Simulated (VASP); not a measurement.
## Md calculation of Ta (part 2 of 4)

Ta (27 atoms in the cell); Kohn-Sham DFT of a periodic cell, PBE with MBD, VASP PAW PBE potentials, recommended (VASP 6.6.1); cutoff 420 eV, 2×2×2 k-mesh, methfessel-paxton of 0.2 eV. The structure derives from an entry of the Crystallography Open Database. The run did not end well. It belongs to a series of runs on one base structure; here: volume scaled by 0.88. The run did not end well; see the last part.

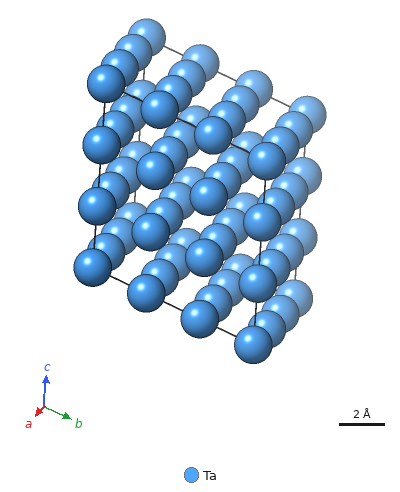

*The structure (spheres-only view of the cell of the calculation, seen slightly off an axis).*

Parts of OUTCAR, continued:
```
   k-points           NKPTS =      8   k-points in BZ     NKDIM =      8   number of bands    NBANDS=    178
   number of dos      NEDOS =    301   number of ions     NIONS =     27
   total plane-waves  NPLWV =  74088
   dimension x,y,z NGX =    42 NGY =   42 NGZ =   42
   dimension x,y,z NGXF=    84 NGYF=   84 NGZF=   84
   ions per type =              27
   NGX,Y,Z   is equivalent  to a cutoff of   8.49,  8.49,  8.49 a.u.
   NGXF,Y,Z  is equivalent  to a cutoff of  16.98, 16.98, 16.98 a.u.
 SYSTEM =  Ta
   PREC   = normal    normal or accurate (medium, high low for compatibility)
   ISTART =      0    job   : 0-new  1-cont  2-samecut
   ICHARG =      2    charge: 1-file 2-atom 10-const
   ISPIN  =      1    spin polarized calculation?
   LNONCOLLINEAR =      F non collinear calculations
   LSORBIT =      F    spin-orbit coupling
   LASPH  =      T    aspherical Exc in radial PAW
   ENCUT  =  420.0 eV  30.87 Ry    5.56 a.u.  13.74 13.74 13.74*2*pi/ulx,y,z
   NELM   =     80;   NELMIN=  4; NELMDL= -5     # of ELM steps
   EDIFF  = 0.1E-04   stopping-criterion for ELM
   LREAL  =      T    real-space projection
   EDIFFG = 0.1E-03   stopping-criterion for IOM
   NSW    =     30    number of steps for IOM
   IBRION =      0    ionic relax: 0-MD 1-quasi-New 2-CG
   NFREE  =      0    steps in history (QN), initial steepest desc. (CG)
   ISIF   =      2    stress and relaxation
   ISYM   =      0    0-nonsym 1-usesym 2-fastsym
   POTIM  = 2.0000    time-step for ionic-motion
   TEBEG  = 1500.0;   TEEND  =1500.0 temperature during run
   PSTRESS=    0.0 pullay stress
   NELECT =     297.0000    total number of electrons
   NUPDOWN=      -1.0000    fix difference up-down
   EMIN   =  10.00;   EMAX   =-10.00  energy-range for DOS
   EFERMI =   0.00;   METHOD = LEGACY
   ISMEAR =     1;   SIGMA  =   0.20  broadening in eV -4-tet -1-fermi 0-gaus
   EFERMI_NEDOS =   21; number of points for ismear=-14 and -15
   IALGO  =     68    algorithm
   IMIX   =      4    mixing-type and parameters
     AMIX     =   0.40;   BMIX     =  1.00
     AMIX_MAG =   1.60;   BMIX_MAG =  1.00
  volume/ion in A,a.u.               =      15.85       106.96
  Fermi-wavevector in a.u.,A,eV,Ry     =   1.449453  2.739069 28.584668  2.100914
  Thomas-Fermi vector in A             =   2.567178
   LORBIT       =      0    0 simple, 1 ext, 2 COOP (PROOUT), +10 PAW based schemes
   GGA     = PE    functional components
   LHFCALC =     F    Hartree Fock is set to
   AEXX    =    0.0000 exact exchange contribution
   IVDW    =   202    specifies the selected vdW correction
   LEPSILON=     F    determine dielectric tensor
   LRPA    =     F    only Hartree local field effects (RPA)
 molecular dynamics for ions
 non-spin polarized calculation
 RMM-DIIS sequential band-by-band and
 Methfessel and Paxton  Order N= 1 SIGMA  =   0.20
  energy-cutoff  :      420.00
  volume of cell :      427.93
 maximum number of plane-waves:      8440
   NGX = 27   NGY = 27   NGZ = 27

 number of electron     296.9999323 magnetization

 Free energy of the ion-electron system (eV)
  ---------------------------------------------------
  ext. energy  EPLUGINS =         0.00000000
  ---------------------------------------------------
  free energy    TOTEN  =      -310.07088443 eV

  energy without entropy =     -309.98570052  energy(sigma->0) =     -310.04248979

 E-fermi :   6.6557     XC(G=0): -13.2740     alpha+bet :-15.1134

 val. band max:        6.5515492019   @ k =   0.5000   0.0000   0.0000
 cond. band min:       6.7662351874   @ k =  -0.0000   0.5000   0.5000
 fundamental gap:      0.2146859854
 Fermi energy:         6.6557484013

 k-point     1 :       0.0000    0.0000    0.0000
  band No.  band energies     occupation
      1     -27.2757      2.00000
      2     -27.2757      2.00000
      3     -27.2757      2.00000
      4     -27.2757      2.00000
      5     -27.2757      2.00000
      6     -27.2757      2.00000
      7     -27.2757      2.00000
      8     -27.2757      2.00000
      9     -27.2757      2.00000
     10     -27.2757      2.00000
     11     -27.2756      2.00000
     12     -27.2756      2.00000
     13     -27.1474      2.00000
     14     -27.1474      2.00000
     15     -27.1474      2.00000
     16     -27.1474      2.00000
     17     -27.1474      2.00000
     18     -27.1474      2.00000
     19     -27.1474      2.00000
     20     -27.1474      2.00000
     21     -27.1474      2.00000
     22     -27.1474      2.00000
     23     -27.1474      2.00000
     24     -27.1473      2.00000
     25     -27.1473      2.00000
     26     -27.1473      2.00000
     27     -27.1473      2.00000
     28     -27.1473      2.00000
     29     -27.0901      2.00000
     30     -27.0901      2.00000
     31     -27.0901      2.00000
     32     -27.0901      2.00000
     33     -27.0901      2.00000
     34     -27.0901      2.00000
     35     -26.8138      2.00000
     36     -26.8137      2.00000
     37     -26.8137      2.00000
     38     -26.8137      2.00000
     39     -26.8137      2.00000
     40     -26.8137      2.00000
     41     -26.8137      2.00000
     42     -26.8137      2.00000
     43     -26.8137      2.00000
     44     -26.8137      2.00000
     45     -26.8137      2.00000
     46     -26.8137      2.00000
     47     -26.3340      2.00000
     48     -26.3340      2.00000
     49     -26.3340      2.00000
     50     -26.3340      2.00000
     51     -26.3340      2.00000
     52     -26.3340      2.00000
     53     -26.3340      2.00000
     54     -26.3340      2.00000
     55     -26.3340      2.00000
     56     -26.3340      2.00000
     57     -26.3340      2.00000
     58     -26.3340      2.00000
     59     -26.1375      2.00000
     60     -26.1375      2.00000
     61     -26.1375      2.00000
     62     -26.1375      2.00000
     63     -26.1375      2.00000
     64     -26.1375      2.00000
     65     -26.1375      2.00000
     66     -26.1375      2.00000
     67     -25.9229      2.00000
     68     -25.9229      2.00000
     69     -25.9229      2.00000
     70     -25.9229      2.00000
     71     -25.9229      2.00000
     72     -25.9229      2.00000
     73     -25.9228      2.00000
     74     -25.9228      2.00000
     75     -25.9228      2.00000
     76     -25.9228      2.00000
     77     -25.9228      2.00000
     78     -25.9228      2.00000
     79     -25.9091      2.00000
     80     -25.9091      2.00000
     81     -25.9091      2.00000
     82      -1.8144      2.00000
     83       1.5226      2.00000
     84       1.5227      2.00000
     85       1.5227      2.00000
     86       1.5227      2.00000
     87       1.5227      2.00000
     88       1.5227      2.00000
     89       1.5227      2.00000
     90       1.5227      2.00000
     91       1.5227      2.00000
     92       1.5227      2.00000
     93       1.5227      2.00000
     94       1.5227      2.00000
     95       3.4151      2.00000
     96       3.4152      2.00000
     97       3.4152      2.00000
     98       3.4152      2.00000
     99       3.4152      2.00000
    100       3.4152      2.00000
    101       3.5087      2.00000
    102       3.5087      2.00000
    103       3.5087      2.00000
    104       3.5087      2.00000
    105       3.5087      2.00000
    106       3.5087      2.00000
    107       3.7192      2.00000
    108       3.7192      2.00000
    109       3.7192      2.00000
    110       3.7192      2.00000
    111       3.7193      2.00000
    112       3.7193      2.00000
    113       3.7193      2.00000
    114       3.7193      2.00000
    115       5.1797      2.00000
    116       5.1797      2.00000
    117       5.1797      2.00000
    118       5.1797      2.00000
    119       5.1797      2.00000
    120       5.1797      2.00000
    121       5.1797      2.00000
    122       5.1797      2.00000
    123       5.1797      2.00000
    124       5.1797      2.00000
    125       5.1797      2.00000
    126       5.1798      2.00000
    127       5.5166      2.00000
    128       5.5166      2.00000
    129       5.5166      2.00000
    130       5.5166      2.00000
    131       5.5167      2.00000
    132       5.5167      2.00000
    133       5.5167      2.00000
    134       5.5167      2.00000
    135       5.5167      2.00000
    136       5.5167      2.00000
    137       5.5167      2.00000
    138       5.5167      2.00000
    139       5.5167      2.00000
    140       5.5167      2.00000
    141       5.5167      2.00000
    142       5.5167      2.00000
    143       6.7665      0.20340
    144       6.7665      0.20339
    145       6.7666      0.20337
    146       6.7666      0.20336
    147       6.7666      0.20335
    148       6.7666      0.20334
    149       6.7666      0.20334
    150       6.7666      0.20332
    151       6.7666      0.20331
    152       6.7666      0.20330
    153       6.7666      0.20329
    154       6.7666      0.20329
    155       7.3249     -0.00002
    156       7.3249     -0.00002
    157       7.3249     -0.00002
    158       9.5433     -0.00000
    159       9.5433     -0.00000
    160       9.5434     -0.00000

 k-point     2 :       0.5000    0.0000    0.0000
  band No.  band energies     occupation
      1     -27.6814      2.00000
      2     -27.4676      2.00000
      3     -27.4676      2.00000
      4     -27.4675      2.00000
      5     -27.4675      2.00000
      6     -27.4675      2.00000
      7     -27.4675      2.00000
      8     -27.4675      2.00000
      9     -27.4675      2.00000
     10     -27.3278      2.00000
     11     -27.3278      2.00000
     12     -27.3278      2.00000
     13     -27.3277      2.00000
     14     -27.2663      2.00000
     15     -27.2663      2.00000
     16     -27.2547      2.00000
     17     -27.2547      2.00000
     18     -27.1907      2.00000
     19     -27.1907      2.00000
     20     -27.1907      2.00000
     21     -27.1906      2.00000
     22     -26.9933      2.00000
     23     -26.9933      2.00000
     24     -26.9933      2.00000
     25     -26.9933      2.00000
     26     -26.9649      2.00000
     27     -26.9648      2.00000
     28     -26.9270      2.00000
     29     -26.9269      2.00000
     30     -26.9269      2.00000
     31     -26.9269      2.00000
     32     -26.8419      2.00000
     33     -26.8419      2.00000
     34     -26.7340      2.00000
     35     -26.7340      2.00000
     36     -26.5898      2.00000
     37     -26.5898      2.00000
     38     -26.5898      2.00000
     39     -26.5898      2.00000
     40     -26.5897      2.00000
     41     -26.5897      2.00000
     42     -26.5897      2.00000
     43     -26.5897      2.00000
     44     -26.4986      2.00000
     45     -26.4985      2.00000
     46     -26.4985      2.00000
     47     -26.4985      2.00000
     48     -26.4689      2.00000
     49     -26.3937      2.00000
     50     -26.3937      2.00000
     51     -26.3770      2.00000
     52     -26.3770      2.00000
     53     -26.3554      2.00000
     54     -26.3553      2.00000
     55     -26.3553      2.00000
     56     -26.3553      2.00000
     57     -26.2599      2.00000
     58     -26.2599      2.00000
     59     -26.2598      2.00000
     60     -26.2598      2.00000
     61     -26.2491      2.00000
     62     -26.2491      2.00000
     63     -26.2491      2.00000
     64     -26.2491      2.00000
     65     -26.0627      2.00000
     66     -26.0627      2.00000
     67     -26.0626      2.00000
     68     -26.0626      2.00000
     69     -26.0626      2.00000
     70     -26.0626      2.00000
     71     -26.0626      2.00000
     72     -26.0626      2.00000
     73     -26.0544      2.00000
     74     -26.0543      2.00000
     75     -26.0202      2.00000
     76     -26.0202      2.00000
     77     -26.0202      2.00000
     78     -26.0202      2.00000
     79     -25.9277      2.00000
     80     -25.9136      2.00000
     81     -25.9136      2.00000
     82      -0.4710      2.00000
     83      -0.4710      2.00000
     84       1.5396      2.00000
     85       1.5396      2.00000
     86       1.5397      2.00000
     87       1.5397      2.00000
     88       1.5922      2.00000
     89       2.6133      2.00000
     90       2.6133      2.00000
     91       2.6133      2.00000
     92       2.6133      2.00000
     93       2.6133      2.00000
     94       2.6133      2.00000
     95       2.6133      2.00000
     96       2.6133      2.00000
     97       2.6862      2.00000
     98       2.6863      2.00000
     99       2.6942      2.00000
    100       2.6942      2.00000
    101       2.6942      2.00000
    102       2.6943      2.00000
    103       3.0499      2.00000
    104       3.0499      2.00000
    105       4.0059      2.00000
    106       4.0059      2.00000
    107       4.0059      2.00000
    108       4.0059      2.00000
    109       4.0312      2.00000
    110       4.0312      2.00000
    111       4.0312      2.00000
    112       4.0312      2.00000
    113       4.1262      2.00000
    114       4.1262      2.00000
    115       4.6366      2.00000
    116       4.6928      2.00000
    117       4.6929      2.00000
    118       4.9153      2.00000
    119       4.9153      2.00000
    120       4.9153      2.00000
    121       4.9153      2.00000
    122       4.9153      2.00000
    123       4.9153      2.00000
    124       4.9153      2.00000
    125       4.9153      2.00000
    126       5.3669      2.00000
    127       5.3669      2.00000
    128       5.3669      2.00000
    129       5.3669      2.00000
    130       5.6032      2.00000
    131       5.6032      2.00000
    132       5.6032      2.00000
    133       5.6032      2.00000
    134       5.8749      2.00000
    135       5.8749      2.00000
    136       5.8749      2.00000
    137       5.8749      2.00000
    138       6.2819      2.02384
    139       6.2819      2.02384
    140       6.2819      2.02384
    141       6.2819      2.02384
    142       6.4903      1.99341
    143       6.4903      1.99335
    144       6.4972      1.97645
    145       6.4972      1.97644
    146       6.5515      1.76322
    147       6.5515      1.76308
    148       6.5515      1.76296
    149       6.5515      1.76282
    150       6.7662      0.20493
    151       6.7662      0.20490
    152       6.7663      0.20486
    153       6.7663      0.20482
    154       6.7663      0.20481
    155       6.7663      0.20479
    156       6.7663      0.20475
    157       6.7663      0.20471
    158       6.8785     -0.06654
    159       6.8786     -0.06655
    160       8.7390     -0.00000

 k-point     3 :       0.0000    0.5000    0.0000
  band No.  band energies     occupation
      1     -27.6814      2.00000
      2     -27.4676      2.00000
      3     -27.4675      2.00000
      4     -27.4675      2.00000
      5     -27.4675      2.00000
      6     -27.4675      2.00000
      7     -27.4675      2.00000
      8     -27.4675      2.00000
      9     -27.4675      2.00000
     10     -27.3278      2.00000
     11     -27.3278      2.00000
     12     -27.3278      2.00000
     13     -27.3278      2.00000
     14     -27.2663      2.00000
     15     -27.2663      2.00000
     16     -27.2547      2.00000
     17     -27.2547      2.00000
     18     -27.1907      2.00000
     19     -27.1907      2.00000
     20     -27.1907      2.00000
     21     -27.1907      2.00000
     22     -26.9933      2.00000
     23     -26.9933      2.00000
     24     -26.9933      2.00000
     25     -26.9933      2.00000
     26     -26.9649      2.00000
     27     -26.9648      2.00000
     28     -26.9269      2.00000
     29     -26.9269      2.00000
     30     -26.9269      2.00000
     31     -26.9269      2.00000
     32     -26.8419      2.00000
     33     -26.8419      2.00000
     34     -26.7340      2.00000
     35     -26.7340      2.00000
     36     -26.5898      2.00000
     37     -26.5898      2.00000
     38     -26.5898      2.00000
     39     -26.5898      2.00000
     40     -26.5897      2.00000
     41     -26.5897      2.00000
     42     -26.5897      2.00000
     43     -26.5897      2.00000
     44     -26.4986      2.00000
     45     -26.4985      2.00000
     46     -26.4985      2.00000
     47     -26.4985      2.00000
     48     -26.4689      2.00000
     49     -26.3937      2.00000
     50     -26.3937      2.00000
     51     -26.3770      2.00000
     52     -26.3770      2.00000
     53     -26.3554      2.00000
     54     -26.3554      2.00000
     55     -26.3553      2.00000
     56     -26.3553      2.00000
     57     -26.2599      2.00000
     58     -26.2599      2.00000
     59     -26.2598      2.00000
     60     -26.2598      2.00000
     61     -26.2491      2.00000
     62     -26.2491      2.00000
     63     -26.2491      2.00000
     64     -26.2491      2.00000
     65     -26.0627      2.00000
     66     -26.0627      2.00000
     67     -26.0627      2.00000
     68     -26.0626      2.00000
     69     -26.0626      2.00000
     70     -26.0626      2.00000
     71     -26.0626      2.00000
```

Launch command: `mpirun -np 1 vasp_std > vasp.out`.
